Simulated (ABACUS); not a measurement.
## Geometry relaxation of Al (part 2 of 2)

The same run, continued: Al (Fm-3m, 1 atom in the cell); Kohn-Sham DFT of a periodic cell, PBEsol, unnamed-code NC PBE, no spin polarisation (ABACUS 3.10.1); cutoff 557.83 eV, 9×9×9 k-mesh, fermi-dirac of 0.05 eV. The structure derives from an entry of the Crystallography Open Database.

Geometry of the input (Å; fractional positions):
```
0.0000  2.0248  2.0248
2.0248  0.0000  2.0248
2.0248  2.0248  0.0000
Al 0.0000  0.0000  0.0000
```

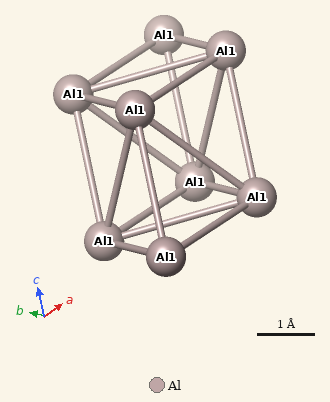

**Figure 1.** The geometry at step 1 of the log (ball-and-stick view of the cell of the calculation, seen slightly off an axis; atoms are numbered from 1 in the order of the input).

Log, continued
```
           k-point number in this process = 9
       minimum distributed K point number = 8
[... stars of the k points ...]

[... K-POINTS CARTESIAN COORDINATES: 9 rows ...]

[... K-POINTS DIRECT COORDINATES: 9 rows ...]

 SETUP PLANE WAVES FOR WAVE FUNCTIONS
     energy cutoff for wavefunc (unit:Ry) = 41
              fft grid for wave functions = [ 24, 24, 24 ]
                    number of plane waves = 645
                         number of sticks = 97

 PARALLEL PW FOR WAVE FUNCTIONS
     PROC   COLUMNS(POT)             PW
        1             97            645
 --------------- sum -------------------
        1             97            645

 SETUP NONLOCAL PSEUDOPOTENTIALS IN PLANE WAVE BASIS
 Al non-local projectors:
 projector 1 L=0
 projector 2 L=0
 projector 3 L=1
 projector 4 L=1
 projector 5 L=2
 projector 6 L=2
      TOTAL NUMBER OF NONLOCAL PROJECTORS = 18

 Init Non-Local PseudoPotential table :
 Init Non-Local-Pseudopotential done.

                                     npwx = 531

 Make real space PAO into reciprocal space.
       max mesh points in Pseudopotential = 1001
     dq(describe PAO in reciprocal space) = 0.01
                                    max q = 1288

 number of pseudo atomic orbitals for Al is 2
WARNING: norm of atomic wavefunction # 1 of atomic type Al is 0.99999, renormalized
WARNING: norm of atomic wavefunction # 2 of atomic type Al is 0.998797, renormalized

 -------------------------------------------
 STEP OF RELAXATION : 1
 -------------------------------------------
                                 init_chg = atomic

 PW ALGORITHM --------------- ION=   1  ELEC=   1--------------------------------
 Notice: Threshold on eigenvalues was too large.
 hsover_error=0.03 > DRHO=0.0054431
 Origin diag ethr = 0.01
 New diag ethr = 0.000181437

 Density error is 0.00546074036457
                          Error Threshold = 0.000181436815106
----------------------------------------------------------
     Energy           Rydberg                 eV
----------------------------------------------------------
 E_KohnSham     -12.1351778389       -165.1075648525
 E_Harris       -12.0935940019       -164.5417877241
 E_Fermi        0.5729186032         7.7949574943
----------------------------------------------------------

 PW ALGORITHM --------------- ION=   1  ELEC=   2--------------------------------

 Density error is 0.000593148460168
                          Error Threshold = 0.000182024678819
----------------------------------------------------------
     Energy           Rydberg                 eV
----------------------------------------------------------
 E_KohnSham     -12.1349988228       -165.1051292136
 E_Harris       -12.1193050341       -164.8916042636
 E_Fermi        0.5714532269         7.7750200257
----------------------------------------------------------

 PW ALGORITHM --------------- ION=   1  ELEC=   3--------------------------------

 Density error is 4.30351961512e-07
                          Error Threshold = 1.97716153389e-05
----------------------------------------------------------
     Energy           Rydberg                 eV
----------------------------------------------------------
 E_KohnSham     -12.1350225539       -165.1054520909
 E_Harris       -12.1345536097       -165.0990717785
 E_Fermi        0.5709174909         7.7677309648
----------------------------------------------------------

 PW ALGORITHM --------------- ION=   1  ELEC=   4--------------------------------

 Density error is 1.42192766504e-08
                          Error Threshold = 1.43450653837e-08
----------------------------------------------------------
     Energy           Rydberg                 eV
----------------------------------------------------------
 E_KohnSham     -12.1350243896       -165.1054770681
 E_Harris       -12.1348799124       -165.1035113537
 E_Fermi        0.5709263251         7.7678511599
----------------------------------------------------------

 PW ALGORITHM --------------- ION=   1  ELEC=   5--------------------------------

 Density error is 2.79597704606e-10
                          Error Threshold = 4.73975888345e-10
----------------------------------------------------------
     Energy           Rydberg                 eV
----------------------------------------------------------
 E_KohnSham     -12.1350243905       -165.1054770792
 E_KS(sigma->0) -12.1348390570       -165.1029554884
 E_Harris       -12.1350343809       -165.1056130062
 E_band         0.7493403540         10.1952985557
 E_one_elec     2.9454362103         40.0747155552
 E_Hartree      0.0075063776         0.1021295073
 E_xc           -9.6955113793        -131.9141997818
 E_Ewald        -5.3920849322        -73.3630791782
 E_entropy(-TS) -0.0003706669        -0.0050431817
 E_descf        0.0000000000         0.0000000000
 E_exx          0.0000000000         0.0000000000
 E_Fermi        0.5709220830         7.7677934422
----------------------------------------------------------

 charge density convergence is achieved
 final etot is -165.10547708 eV
 EFERMI = 7.7677934422 eV

 STATE ENERGY(eV) AND OCCUPATIONS    NSPIN == 1
[... levels at 9 further k points ...]

------------------------------------------------------------------------------------------
 TOTAL-FORCE (eV/Angstrom)
------------------------------------------------------------------------------------------
                       Al1         0.0000000000         0.0000000000         0.0000000000
------------------------------------------------------------------------------------------

----------------------------------------------------------------
 TOTAL-STRESS (KBAR)
----------------------------------------------------------------
       -17.1261602594         0.0000000000        -0.0000000000
         0.0000000000       -17.1261602594        -0.0000000000
         0.0000000000        -0.0000000000       -17.1261602594
----------------------------------------------------------------
 TOTAL-PRESSURE: -17.126160 KBAR

 Largest gradient in force is 0.000000 eV/A.
 Threshold is 0.005000 eV/A.

 Largest gradient in stress is 17.126160 kbar.
 Threshold is 0.200000 kbar.

 Relaxation is not converged yet!
DIRECT COORDINATES
    atom                   x                   y                   z     mag                  vx                  vy                  vz
taud_Al1            0.0000000000        0.0000000000        0.0000000000  0.0000        0.0000000000        0.0000000000        0.0000000000

                          Volume (Bohr^3) = 109.084581
                             Volume (A^3) = 16.164648

 Lattice vectors: (Cartesian coordinate: in unit of a_0)
            +0.000000           +2.006838           +2.006838
            +2.006838           +0.000000           +2.006838
            +2.006838           +2.006838           +0.000000
 Reciprocal vectors: (Cartesian coordinate: in unit of 2 pi/a_0)
            -0.249148           +0.249148           +0.249148
            +0.249148           -0.249148           +0.249148
            +0.249148           +0.249148           -0.249148

 -------------------------------------------
 STEP OF RELAXATION : 2
 -------------------------------------------

[... set-up of the moved cell ...]

 PW ALGORITHM --------------- ION=   2  ELEC=   1--------------------------------
 Notice: Threshold on eigenvalues was too large.
 hsover_error=0.030000 > DRHO=0.000001
 Origin diag ethr = 0.010000
 New diag ethr = 0.000000

 Density error is 0.000000417230
                          Error Threshold = 0.000000036028
----------------------------------------------------------
     Energy           Rydberg                 eV
----------------------------------------------------------
 E_KohnSham     -12.1351599850       -165.1073219375
 E_Harris       -12.1351000464       -165.1065064311
 E_Fermi        0.5910098265         8.0411012144
----------------------------------------------------------

 PW ALGORITHM --------------- ION=   2  ELEC=   2--------------------------------

 Density error is 0.000000044681
                          Error Threshold = 0.000000013908
----------------------------------------------------------
     Energy           Rydberg                 eV
----------------------------------------------------------
 E_KohnSham     -12.1351599821       -165.1073218980
 E_Harris       -12.1351539692       -165.1072400887
 E_Fermi        0.5910266222         8.0413297317
----------------------------------------------------------

 PW ALGORITHM --------------- ION=   2  ELEC=   3--------------------------------

 Density error is 0.000000000019
                          Error Threshold = 0.000000001489
----------------------------------------------------------
     Energy           Rydberg                 eV
----------------------------------------------------------
 E_KohnSham     -12.1351599835       -165.1073219168
 E_KS(sigma->0) -12.1349623188       -165.1046325509
 E_Harris       -12.1351667461       -165.1074139270
 E_band         0.7939930969         10.8028302899
 E_one_elec     3.0080288041         40.9263314836
 E_Hartree      0.0077557968         0.1055230283
 E_xc           -9.7101888659        -132.1138972326
 E_Ewald        -5.4403603890        -74.0199004642
 E_entropy(-TS) -0.0003953294        -0.0053787318
 E_descf        0.0000000000         0.0000000000
 E_exx          0.0000000000         0.0000000000
 E_Fermi        0.5910349815         8.0414434654
----------------------------------------------------------

 charge density convergence is achieved
 final etot is -165.10732191678 eV
 EFERMI = 8.04144346542 eV

 STATE ENERGY(eV) AND OCCUPATIONS    NSPIN == 1
[... levels at 9 further k points ...]

------------------------------------------------------------------------------------------
 TOTAL-FORCE (eV/Angstrom)
------------------------------------------------------------------------------------------
                       Al1         0.0000000000         0.0000000000         0.0000000000
------------------------------------------------------------------------------------------

----------------------------------------------------------------
 TOTAL-STRESS (KBAR)
----------------------------------------------------------------
         4.0951931763        -0.0000000000         0.0000000000
        -0.0000000000         4.0951931763         0.0000000000
        -0.0000000000         0.0000000000         4.0951931763
----------------------------------------------------------------
 TOTAL-PRESSURE: 4.095193 KBAR

 Largest gradient in force is 0.000000 eV/A.
 Threshold is 0.005000 eV/A.

 Largest gradient in stress is 4.095193 kbar.
 Threshold is 0.200000 kbar.

 Relaxation is not converged yet!
DIRECT COORDINATES
    atom                   x                   y                   z     mag                  vx                  vy                  vz
taud_Al1            0.0000000000        0.0000000000        0.0000000000  0.0000        0.0000000000        0.0000000000        0.0000000000

                          Volume (Bohr^3) = 109.624018
                             Volume (A^3) = 16.244584

 Lattice vectors: (Cartesian coordinate: in unit of a_0)
            +0.000000           +2.010140           +2.010140
            +2.010140           +0.000000           +2.010140
            +2.010140           +2.010140           +0.000000
 Reciprocal vectors: (Cartesian coordinate: in unit of 2 pi/a_0)
            -0.248739           +0.248739           +0.248739
            +0.248739           -0.248739           +0.248739
            +0.248739           +0.248739           -0.248739

 -------------------------------------------
 STEP OF RELAXATION : 3
 -------------------------------------------

[... set-up of the moved cell ...]

 PW ALGORITHM --------------- ION=   3  ELEC=   1--------------------------------
 Notice: Threshold on eigenvalues was too large.
 hsover_error=0.030000 > DRHO=0.000001
 Origin diag ethr = 0.010000
 New diag ethr = 0.000000

 Density error is 0.000000577319
                          Error Threshold = 0.000000022734
----------------------------------------------------------
     Energy           Rydberg                 eV
----------------------------------------------------------
 E_KohnSham     -12.1351674892       -165.1074240368
 E_Harris       -12.1352453233       -165.1084830249
 E_Fermi        0.5873102762         7.9907662505
----------------------------------------------------------

 PW ALGORITHM --------------- ION=   3  ELEC=   2--------------------------------

 Density error is 0.000000061811
                          Error Threshold = 0.000000019244
----------------------------------------------------------
     Energy           Rydberg                 eV
----------------------------------------------------------
 E_KohnSham     -12.1351674853       -165.1074239844
 E_Harris       -12.1351772111       -165.1075563101
 E_Fermi        0.5872905436         7.9904977742
----------------------------------------------------------

 PW ALGORITHM --------------- ION=   3  ELEC=   3--------------------------------

 Density error is 0.000000000025
                          Error Threshold = 0.000000002060
----------------------------------------------------------
     Energy           Rydberg                 eV
----------------------------------------------------------
 E_KohnSham     -12.1351674870       -165.1074240080
 E_KS(sigma->0) -12.1349728669       -165.1047760654
 E_Harris       -12.1351599328       -165.1073212269
 E_band         0.7856858350         10.6898041943
 E_one_elec     2.9964028758         40.7681526143
 E_Hartree      0.0077035410         0.1048120527
 E_xc           -9.7074625773        -132.0768041735
 E_Ewald        -5.4314220863        -73.8982886163
 E_entropy(-TS) -0.0003892402        -0.0052958852
 E_descf        0.0000000000         0.0000000000
 E_exx          0.0000000000         0.0000000000
 E_Fermi        0.5872807544         7.9903645857
----------------------------------------------------------

 charge density convergence is achieved
 final etot is -165.10742400799 eV
 EFERMI = 7.99036458568 eV

 STATE ENERGY(eV) AND OCCUPATIONS    NSPIN == 1
 1/9 kpoint (Cartesian) = 0.00000 0.00000 0.00000 (531 pws)
       1      -3.226040       0.002743
       2      20.723083       0.000000
       3      20.723083       0.000000
       4      20.723083       0.000000
       5      22.300987       0.000000
       6      22.300987       0.000000

 2/9 kpoint (Cartesian) = 0.02764 0.02764 0.02764 (516 pws)
       1      -2.886893       0.021948
       2      16.976908       0.000000
       3      19.915964       0.000000
       4      19.915964       0.000000
       5      22.920460       0.000000
       6      23.606768       0.000000

 3/9 kpoint (Cartesian) = 0.05528 0.05528 0.05528 (504 pws)
       1      -1.874584       0.021948
       2      12.541554       0.000000
       3      19.144648       0.000000
       4      19.144648       0.000000
       5      22.577112       0.000000
       6      23.411431       0.000000

 4/9 kpoint (Cartesian) = 0.08291 0.08291 0.08291 (492 pws)
       1      -0.203841       0.021948
       2       8.519901       0.000001
       3      18.891368       0.000000
       4      18.891368       0.000000
       5      21.499981       0.000000
       6      21.499981       0.000000

 5/9 kpoint (Cartesian) = 0.11055 0.11055 0.11055 (489 pws)
       1       2.101169       0.021948
       2       5.028852       0.021948
       3      19.196317       0.000000
       4      19.196317       0.000000
       5      20.068574       0.000000
       6      20.068574       0.000000

 6/9 kpoint (Cartesian) = 0.00000 0.00000 0.05528 (516 pws)
       1      -2.774024       0.016461
       2      18.349300       0.000000
       3      18.349300       0.000000
       4      18.591616       0.000000
       5      21.342039       0.000000
       6      23.490359       0.000000

[... levels at 3 further k points ...]

------------------------------------------------------------------------------------------
 TOTAL-FORCE (eV/Angstrom)
------------------------------------------------------------------------------------------
                       Al1         0.0000000000         0.0000000000         0.0000000000
------------------------------------------------------------------------------------------

----------------------------------------------------------------
 TOTAL-STRESS (KBAR)
----------------------------------------------------------------
         0.0131456011        -0.0000000000        -0.0000000000
         0.0000000000         0.0131456011        -0.0000000000
         0.0000000000        -0.0000000000         0.0131456011
----------------------------------------------------------------
 TOTAL-PRESSURE: 0.013146 KBAR

 Largest gradient in force is 0.000000 eV/A.
 Threshold is 0.005000 eV/A.

 Largest gradient in stress is 0.013146 kbar.
 Threshold is 0.200000 kbar.

 Relaxation is converged!

 --------------------------------------------
 !FINAL_ETOT_IS -165.1074240079938136 eV
 --------------------------------------------
```

Trajectory as extended XYZ (Å, eV, eV/Å), 3 frames, from step=0 to step=2
```
1
Lattice="0.0000 2.0248 2.0248 2.0248 0.0000 2.0248 2.0248 2.0248 0.0000" Properties=species:S:1:pos:R:3:forces:R:3 step=0 energy=-165.10548 pressure_GPa=-1.71
Al    0.0000    0.0000    0.0000    0.0000   0.0000   0.0000
1
Lattice="0.0000 2.0068 2.0068 2.0068 0.0000 2.0068 2.0068 2.0068 0.0000" Properties=species:S:1:pos:R:3:forces:R:3 step=1 energy=-165.10732 pressure_GPa=0.41
Al    0.0000    0.0000    0.0000    0.0000   0.0000   0.0000
1
Lattice="0.0000 2.0101 2.0101 2.0101 0.0000 2.0101 2.0101 2.0101 0.0000" Properties=species:S:1:pos:R:3:forces:R:3 step=2 energy=-165.10742 pressure_GPa=0.00
Al    0.0000    0.0000    0.0000    0.0000   0.0000   0.0000
```
